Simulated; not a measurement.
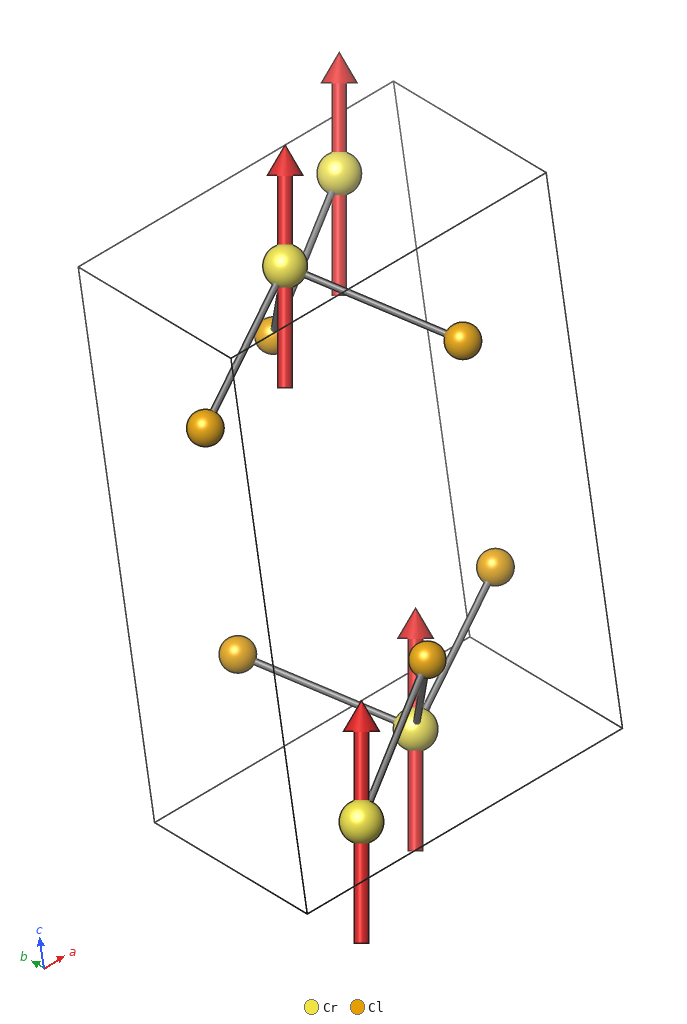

Crystal structure, ball-and-stick style, seen slightly off an axis. Thin lines show the cell (the run's own, in a reduced setting), with boundary atoms drawn in all their periodic places. Arrows are the site magnetic moments above 0.25 μB (those induced on non-metal atoms are left out); longer means larger, and red and blue are up and down (without spin-orbit coupling the axis itself is arbitrary).

This is the state reached for CrCl₃. All computed values are from the program, DFT PBEsol, scalar-relativistic, plane waves, PAW. Settings: a plane-wave cutoff of 420 eV, k-points about 0.21 Å⁻¹ apart, Gaussian smearing of 0.02 eV, collinear spins.

Q: How are the moments ordered?

A: Ferromagnetic (within this cell). Site moments: 2 Cr +2.6 μB. The net spin moment of the whole cell is 6.0 μB, including what lies between the atoms and on sites without an arrow.

The structure comes from a structure listed in the Materials Project. It was relaxed at fixed volume with DFT PBEsol, scalar-relativistic, plane waves, PAW.

The PBEsol fixed-volume relaxation behind this (8 atoms in its input) took 1.7 min of wall time on 2 threads of AMD EPYC 7R43 (Zen 3), with a peak memory of 0.85 GiB. Launch command: `dft run input.yaml --threads 2 --pin off --max-ram 5120MiB --backend cpu --events-out ev --progress --plain --runs-dir out`. The host was shared, and the program was a development build.
